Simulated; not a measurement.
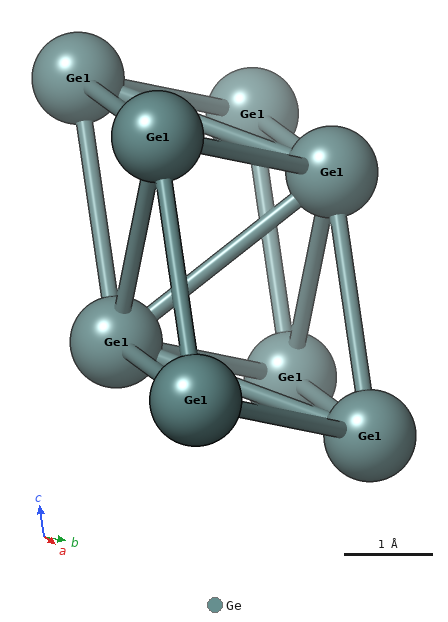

**Figure 1.** The input geometry of run A (ball-and-stick view of the reduced cell, seen slightly off an axis; atoms are numbered from 1 in the order of the input). Near neighbours in the crystal (not all of them lie inside the picture): Ge has 12 Ge at 2.98 to 3.17 Å.

## Two runs on Ge

System: Ge (1 atom in the cell).
Method of run A: DFT PBEsol, scalar-relativistic, plane waves, PAW, no spin polarisation.

The structure derives from a Materials Project entry. Text and figures count atoms from 1; the logs count them from 0 in places.

Input file, run A:
```yaml
crystal:
  lattice:
    - [0.0341193421, 2.2280601891, 2.1125874094]
    - [2.2518346138, -0.0317481947, 2.1784549462]
    - [2.1806582248, 2.2227513369, 0.0394281943]
  atoms:
    - { symbol: Ge, position: [0.0, 0.0, 0.0] }
basis:
  ecutwfc: 420
kpoints:
  mp_grid: { grid: [14, 14, 14] }
hamiltonian:
  xc: pbesol
scf:
  occupations: { method: gaussian, width: 0.1 }
output:
  forces: true
  stress: true
  eigenvalues: true
```

Launched with:
```bash
dft run input.yaml --threads 1 --pin off --max-ram 1331MiB --backend cpu --events-out ev --progress --plain --runs-dir out
```

Hardware: 1 thread of an x86-64 CPU, shared host.

Output, shortened to warnings, some set-up lines, iterations and results (run A):
```
Basis set: ecut = 420 eV, 401 PW (Γ), exchange–correlation on 48×48×48 points (8 copies of the dense FFT grid, shifted against one another)
Symmetry: 2 space group operations
k-points: 1376 of 2744
Initial density: superposition of atomic densities (neutral atoms: chi_scale 0, normalization atom), corrected by the library's trained network
[...]
SCF iter   1: F=—  HF=-4253.163296 eV  |F-HF|=—  |Δ(HF+E_count)|=         —  Δρ=1.44e-3  dr2=2.02e-4  ethr=1.77e-3  ⟨swp⟩=5.0  Hψ=86178  notcnv=0
SCF iter   2: F=—  HF=-4253.162933 eV  |F-HF|=—  |Δ(HF+E_count)|=   3.63e-4  Δρ=6.71e-4  dr2=6.25e-5  ethr=1.44e-6  ⟨swp⟩=2.0  Hψ=34631  notcnv=0
SCF iter   3: F=—  HF=-4253.162921 eV  |F-HF|=—  |Δ(HF+E_count)|=   1.24e-5  Δρ=1.23e-4  dr2=2.93e-6  ethr=4.46e-7  ⟨swp⟩=2.2  Hψ=23453  notcnv=0
SCF iter   4: F=—  HF=-4253.162920 eV  |F-HF|=—  |Δ(HF+E_count)|=   5.84e-7  Δρ=8.22e-5  dr2=1.08e-6  ethr=2.09e-8  ⟨swp⟩=2.0  Hψ=24535  notcnv=0
SCF iter   5: F=-4253.162919 eV  HF=-4253.162919 eV  |F-HF|=1.31e-7  |Δ(HF+E_count)|=   9.49e-7  Δρ=1.95e-5  dr2=6.31e-8  ethr=7.73e-9  ⟨swp⟩=2.0  Hψ=24414  notcnv=0
SCF iter   6: F=-4253.162919 eV  HF=-4253.162919 eV  |F-HF|=1.65e-9  |Δ(HF+E_count)|=   5.62e-8  Δρ=2.07e-6  dr2=6.70e-10  ethr=4.51e-10  ⟨swp⟩=2.4  Hψ=57656  notcnv=0
SCF 1 converged in 6 iterations: F = -4253.162919 eV  dr2 = 6.70e-10
SCF converged after 6 iterations
Free energy (F): -4253.162919 eV
Harris-Foulkes:  -4253.162919 eV  (|F-HF|=1.65e-9)
Internal energy: -4253.160451 eV  (E = F + TS)
E sigma→0 (E₀):  -4253.161685 eV
Entropy (-TS):   -0.002468 eV (-2.468 meV/atom)
Fermi energy:    9.542240 eV
--- Per-component energies (eV) ---
  E_band       = -134.174491
  E_kinetic    = 108.960495
  E_local      = -2213.185708  (includes V_loc(G=0)·N_el)
  E_nonlocal   = 415.887984
  E_hartree    = 961.602715
  E_xc         = -74.398332
  E_vxc        = -63.813926  (∫ρ·V_xc dr)
  E_paw        = -1974.749655  (= ΣΔE_a)
  E_vpaw       = -305.230550  (= ΣTr[D̂ρ^β])
  E_aug_tail   = 0.000297  (compensation charges beyond the density's cutoff)
  E_ewald      = -1478.196183
  E_core_change = 0.917936  (= ΣΔE_core)
  E_smearing   = -0.002468  (= −TS)
  E_closure    = -0.000000  (closes the sum)
  Σ components = -4253.162919   (vs F -4253.162919, Δ=0.00e0)
--- Forces (eV/Å), atoms counted from 1 ---
  atom   1  Ge     0.00000000     0.00000000     0.00000000
  max |Σ_I F_I| component: 0.00e0 eV/Å
--- Stress (GPa, compression-positive) ---
       -6.335073       0.105291      -0.558042
        0.105291      -6.915537       0.248004
       -0.558042       0.248004      -6.821044
  P = ⅓ Tr σ = -6.6906 GPa (-66.906 kbar)
```

For run B the input was changed thus:
```diff
-  occupations: { method: gaussian, width: 0.1 }
+  occupations: { method: tetrahedron_uncorrected }
+  algorithm: density_mixing
```

Predict how the results change.

The total energy of run B is 78.2 meV per atom higher, which measures the change of settings and not a stability. The pressure goes from −6.69 to −5.82 GPa. The number of SCF iterations is the same.

Output, shortened to warnings, some set-up lines, iterations and results (run B):
```
Basis set: ecut = 420 eV, 401 PW (Γ), exchange–correlation on 48×48×48 points (8 copies of the dense FFT grid, shifted against one another)
Symmetry: 2 space group operations
k-points: 1376 of 2744
Initial density: superposition of atomic densities (neutral atoms: chi_scale 0, normalization atom), corrected by the library's trained network
[...]
SCF iter   1: F=—  HF=-4253.083851 eV  |F-HF|=—  |Δ(HF+E_count)|=         —  Δρ=1.67e-3  dr2=2.40e-4  ethr=1.77e-3  ⟨swp⟩=6.0  Hψ=87534  notcnv=0
SCF iter   2: F=—  HF=-4253.083526 eV  |F-HF|=—  |Δ(HF+E_count)|=   3.25e-4  Δρ=7.86e-4  dr2=6.87e-5  ethr=1.71e-6  ⟨swp⟩=2.7  Hψ=40781  notcnv=0  defer=129
SCF iter   3: F=—  HF=-4253.083516 eV  |F-HF|=—  |Δ(HF+E_count)|=   1.04e-5  Δρ=1.39e-4  dr2=4.17e-6  ethr=4.90e-7  ⟨swp⟩=2.0  Hψ=29473  notcnv=0  defer=129
SCF iter   4: F=—  HF=-4253.083517 eV  |F-HF|=—  |Δ(HF+E_count)|=   8.19e-7  Δρ=1.16e-4  dr2=2.40e-6  ethr=2.98e-8  ⟨swp⟩=2.1  Hψ=30150  notcnv=0  defer=129
SCF iter   5: F=—  HF=-4253.083514 eV  |F-HF|=—  |Δ(HF+E_count)|=   2.64e-6  Δρ=2.28e-5  dr2=9.67e-8  ethr=1.71e-8  ⟨swp⟩=2.0  Hψ=30019  notcnv=0  defer=129
SCF iter   6: F=-4253.083514 eV  HF=-4253.083514 eV  |F-HF|=2.45e-9  |Δ(HF+E_count)|=   1.04e-7  Δρ=2.21e-6  dr2=9.00e-10  ethr=6.91e-10  ⟨swp⟩=4.1  Hψ=46908  notcnv=0
SCF 1 converged in 6 iterations: F = -4253.083514 eV  dr2 = 9.00e-10
SCF converged after 6 iterations
Free energy (F): -4253.083514 eV
Harris-Foulkes:  -4253.083514 eV  (|F-HF|=2.45e-9)
Internal energy: -4253.083514 eV  (E = F + TS)
E sigma→0 (E₀):  -4253.083514 eV
Fermi energy:    9.558641 eV
--- Per-component energies (eV) ---
  E_band       = -133.946027
  E_kinetic    = 109.086293
  E_local      = -2213.351489  (includes V_loc(G=0)·N_el)
  E_nonlocal   = 415.864116
  E_hartree    = 961.716900
  E_xc         = -74.426894
  E_vxc        = -63.847371  (∫ρ·V_xc dr)
  E_paw        = -1974.694490  (= ΣΔE_a)
  E_vpaw       = -305.133479  (= ΣTr[D̂ρ^β])
  E_aug_tail   = 0.000297  (compensation charges beyond the density's cutoff)
  E_ewald      = -1478.196183
  E_core_change = 0.917936  (= ΣΔE_core)
  E_smearing   = -0.000000  (= −TS)
  E_closure    = -0.000000  (closes the sum)
  Σ components = -4253.083514   (vs F -4253.083514, Δ=0.00e0)
--- Forces (eV/Å), atoms counted from 1 ---
  atom   1  Ge     0.00000000     0.00000000     0.00000000
  max |Σ_I F_I| component: 0.00e0 eV/Å
--- Stress (GPa, compression-positive) ---
       -5.719998       0.130148      -0.645679
        0.130148      -5.949005       0.119029
       -0.645679       0.119029      -5.799041
  P = ⅓ Tr σ = -5.8227 GPa (-58.227 kbar)
```

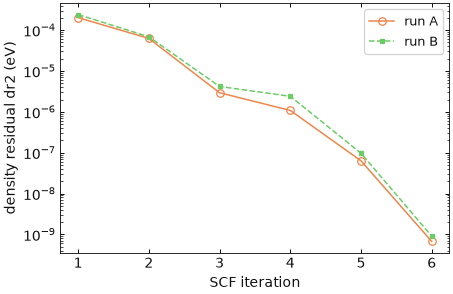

**Figure 2.** Convergence of the two runs: density residual dr2 against the SCF iteration. Run A takes 6 iterations in all, and run B takes 6.

The two runs side by side:

| quantity | run A | run B |
| --- | --- | --- |
| outcome | converged | converged |
| free energy per atom (eV) | −4253.1629 | −4253.0835 |
| energy per atom, smearing taken to zero (eV) | −4253.1617 | −4253.0835 |
| gap on the mesh (eV) | 0.00 | 0.00 |
| pressure (GPa) | −6.69 | −5.82 |
| largest force (eV/Å) | 0.000 | 0.000 |
| SCF iterations | 6 | 6 |
| irreducible k-points | 1376 | 1376 |
| plane waves at Γ | 401 | 401 |
| wall time (shared host) | 34 s | 36 s |

For run A: The cell is under a tension of 6.7 GPa at this level, so it is not at its volume of zero pressure. For run B: The cell is under a tension of 5.8 GPa at this level, so it is not at its volume of zero pressure.
